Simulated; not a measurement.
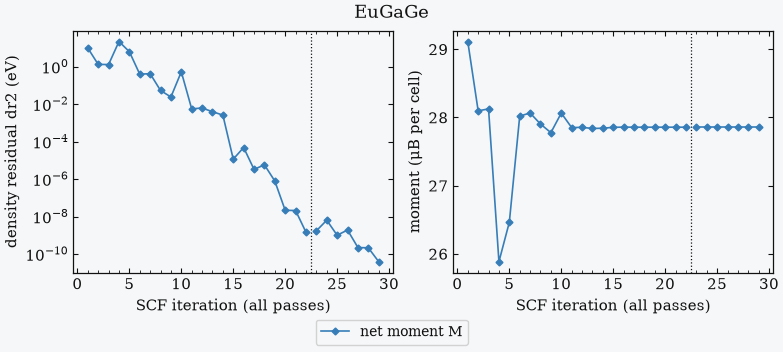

The plot shows the SCF iterations of a calculation: density residual dr2, magnetic moments. Each stretch between dotted lines is the SCF of one geometry step of a relaxation. dr2 is the charge part; the magnetisation has a residual of its own. Pass 2 re-solves the same geometry on a plane-wave basis chosen afresh for the new cell.

Program: an electronic-structure code.

```
crystal:
  lattice:
    - [4.2186733713, -2.8e-09, 0.0]
    - [-2.1093366832, 3.6534783113, 0.0]
    - [0.0, 0.0, 17.0558193455]
  atoms:
    - { symbol: Eu, position: [0.0, 0.0, 0.0], spin: 7.39 }
    - { symbol: Eu, position: [0.0, 0.0, 0.5], spin: 7.39 }
    - { symbol: Eu, position: [0.0, 0.0, 0.25], spin: 7.32 }
    - { symbol: Eu, position: [0.0, 0.0, 0.75], spin: 7.32 }
    - { symbol: Ga, position: [0.6666666667, 0.3333333333, 0.146720646] }
    - { symbol: Ga, position: [0.3333333333, 0.6666666667, 0.646720646] }
    - { symbol: Ga, position: [0.6666666667, 0.3333333333, 0.353279354] }
    - { symbol: Ga, position: [0.3333333333, 0.6666666667, 0.853279354] }
    - { symbol: Ge, position: [0.3333333333, 0.6666666667, 0.111800659] }
    - { symbol: Ge, position: [0.6666666667, 0.3333333333, 0.611800659] }
    - { symbol: Ge, position: [0.3333333333, 0.6666666667, 0.388199341] }
    - { symbol: Ge, position: [0.6666666667, 0.3333333333, 0.888199341] }
basis:
  ecutwfc: 420
kpoints:
  mp_grid: { grid: [9, 9, 2] }
hamiltonian:
  xc: pbesol
scf:
  occupations: { method: gaussian, width: 0.05 }
  lower_state_search: "off"
output:
  forces: true
  stress: true
  eigenvalues: true
  populations: true
  hubbard: { sites: [{ species: Eu, l: f }] }
magnetization:
  spin_polarized: true
relax:
  adjacent_minimum: "off"
  f_tol: 0.005
  max_steps: 80
  cell: { stress_tol: 0.05 }
```

Command:
```bash
dft run input.yaml --threads 8 --pin off --max-ram 14336MiB --backend cpu --events-out ev --progress --plain --runs-dir out
```

**Was self-consistency reached?**

It converged, after 29 iterations in all. There are 2 passes, of 22 and 7 iterations. In pass 1 (steps counted along the axis), the residual falls unevenly and jumps up by a factor of two or more 3 times on the way down, most sharply at step 10 (by a factor of about 20). The first pass is the longest because it starts from scratch; later ones start from the previous geometry's density. The program keeps the magnetisation out of the quasi-Newton mixer until iteration 8 and then restarts the mixer with it. The relaxation met its thresholds.

**What happens to the magnetisation?**

The net moment goes from 29.1 to 27.9 μB per cell.

The PBEsol cell relaxation behind this (12 atoms in its input) took 61 s of wall time on 8 threads of Arm Neoverse V1, with a peak memory of 2.3 GiB. The host was shared, and the program was a development build.
